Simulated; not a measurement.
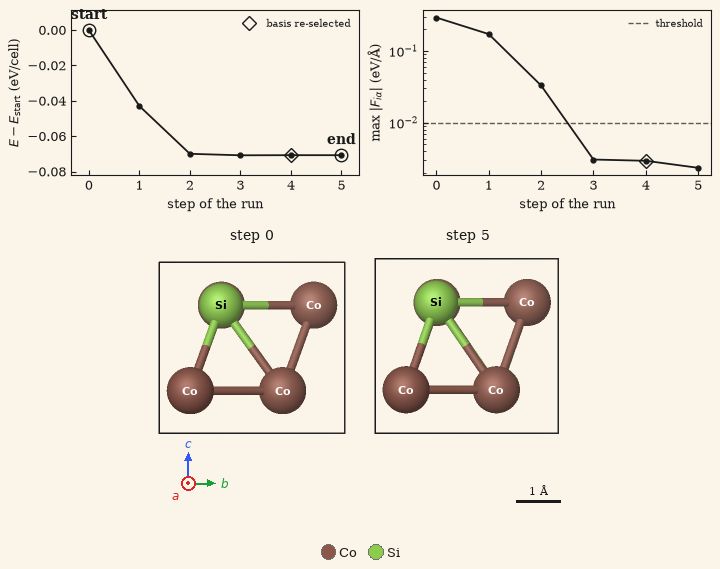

First and last geometry of a relaxation of a crystal of Co$_{3}$Si (set up in P6_3/mmc), with the history of the run. The picture is a ball-and-stick view of the cell of the calculation, seen along the a axis.

Case: relaxed functional: r2SCAN.

Level of theory: DFT r2SCAN, scalar-relativistic, plane waves, PAW.

Input file:
```yaml
crystal:
  lattice:
    - [4.976470242, 0.0, 0.0]
    - [-2.488235121, 4.3097496507, 0.0]
    - [0.0, 0.0, 3.972794]
  atoms:
    - { symbol: Co, position: [0.167472, 0.334944, 0.75], spin: 1.12 }
    - { symbol: Co, position: [0.665056, 0.832528, 0.75], spin: 1.12 }
    - { symbol: Co, position: [0.167472, 0.832528, 0.75], spin: 1.12 }
    - { symbol: Co, position: [0.832528, 0.665056, 0.25], spin: 1.12 }
    - { symbol: Co, position: [0.334944, 0.167472, 0.25], spin: 1.12 }
    - { symbol: Co, position: [0.832528, 0.167472, 0.25], spin: 1.12 }
    - { symbol: Si, position: [0.6666666667, 0.3333333333, 0.75] }
    - { symbol: Si, position: [0.3333333333, 0.6666666667, 0.25] }
basis:
  ecutwfc: 500
kpoints:
  mp_grid: { grid: [12, 12, 10] }
hamiltonian:
  xc: r2scan
scf:
  occupations: { method: gaussian, width: 0.1 }
output:
  forces: true
  stress: true
  eigenvalues: true
  populations: true
magnetization:
  spin_polarized: true
relax:
  adjacent_minimum: "off"
  f_tol: 0.01
  max_steps: 60
  cell: { stress_tol: 0.05 }
```

Launched with:
```bash
dft run input.yaml --threads 2 --pin off --max-ram 5120MiB --backend cpu --events-out ev --progress --plain --runs-dir out
```

What do the curves and the structures tell?

The run was cut off at its time limit before it had confirmed the relaxation, so the last structure need not be the relaxed one. The largest moves relative to the cell, 0.012 Å, are those of Co1, Co2, Co3, Co4, Co5 and Co6. Co5 goes along [2 1 0]. Si stays in place. The volume changes by −0.6 %, with a = b 4.976 → 4.909 Å (−1.4 %), c 3.973 → 4.058 Å (+2.1 %). Among the contacts that change: Co1–Co2 2.476 → 2.421 Å, Co1–Si7 2.488 → 2.454 Å, Co1–Co5 2.456 → 2.486 Å, Co1–Si8 2.447 → 2.464 Å. The space group stays P6_3/mmc (No. 194). Over 4 accepted moves (5 points after the start) the energy falls by 70.7 meV per cell of the calculation. The largest force component goes from 0.29 to 0.0024 eV/Å. The pressure goes from −1.54 to 0.01 GPa. At 1 point the geometry stayed and the basis and grid were re-selected for the new cell (energy shift of 0.1 meV per cell of the calculation at most each time).

Cost: the r2SCAN cell relaxation behind this (8 atoms in its input) was stopped at its time limit after 15 min of wall time on 2 threads of Intel Xeon at 2.7 GHz, with a peak memory of 1.5 GiB. The host was shared, so the time is rough. The program was a development build.
